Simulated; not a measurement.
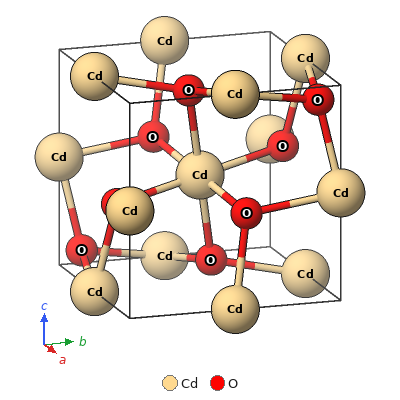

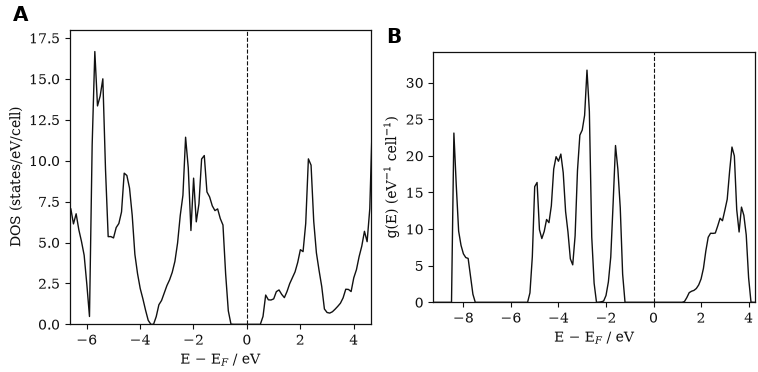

The first picture shows a structure, the second two computed total densities of states of different materials (energies from the Fermi level, put mid-gap where there is a gap). The structure was calculated with DFT PBE, scalar-relativistic, plane waves, PAW, no spin polarisation.

**Which plot belongs to the structure shown?**

A. The structure is CdO$_{2}$, space group Pa-3 (No. 205), 12 atoms in the cell, and the calculation gives a gap of 1.3 eV. The other plot: B is GeCl$_{2}$, space group P1, 12 atoms in the cell (PBE+D3(BJ), gap 2.5 eV).

Run times: of two timed runs behind this, the shorter took 1.7 min of wall time and the longer 2.6 min, on 1 to 4 threads of AMD EPYC (Zen 3) or Arm Neoverse V2. Shared hosts; development build.
